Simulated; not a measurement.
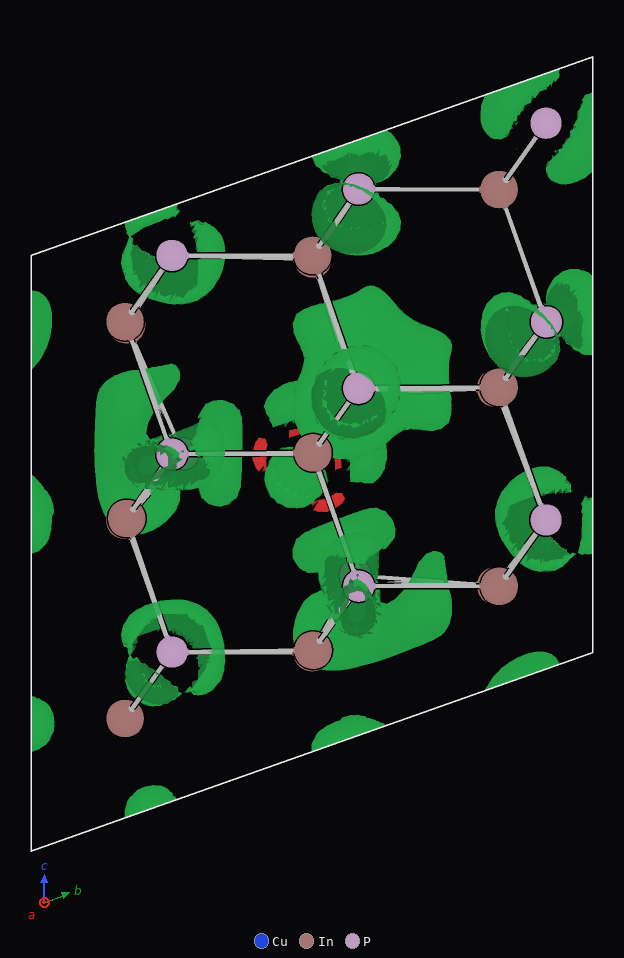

Figure. Cu on an indium site in InP (54-site supercell, charge −1 at the neutral defect's positions). Change of density from the neutral defect, for each electron added, positive where density is gained: green surfaces at +0.002 and red ones at −0.002 1/Å³, in the supercell (defect at the centre) seen along the a axis (the regions close to the nuclei are left out). Cores are masked to 0.9 Å (Cu), 0.9 Å (In) and 0.8 Å (P).

Host space group F-43m; k mesh 1×1×1 (Γ alone, too coarse to place levels well against the band edges), Gaussian smearing of 0.05 eV; spin-polarised; the charge is compensated by a uniform background, with no correction for the cell's size. The defect started at one place with small seeded moments; other sites and spin states weren't tried.

Computed with DFT PBE, scalar-relativistic, plane waves, PAW.

In a PAW calculation such maps are meaningful between the atoms, not at the nuclei.

**Where does the charge come from or go?**

The map is the change of the whole density, so it holds the host's screening as well as the carrier: about 10 % of it stands above the even share that like atoms far from the site hold, and about 15 % lies on the five atoms within 2.4 Å of the site, out of 54. Shares are sums over atomic cells sized by the Bader volumes. The moment goes from 2.0 to 1.0 μB. The moment changes by about one μB, so the electron added is of one spin; this alone doesn't say whether it belongs to the defect or to a host band. The neutral cell has no gap at its Fermi level: its highest electrons sit in a partly filled band, so moments needn't be whole; PBE's narrow gaps, its spreading of carriers and the small cell can add to this.

Run times: 2.8 min (charged defect), 9.3 s (perfect supercell) and 3.8 min (neutral defect), on 8 threads of Intel(R) Xeon(R) Platinum 8259CL CPU @ 2.50GHz (Skylake/Cascade Lake), on a shared host.
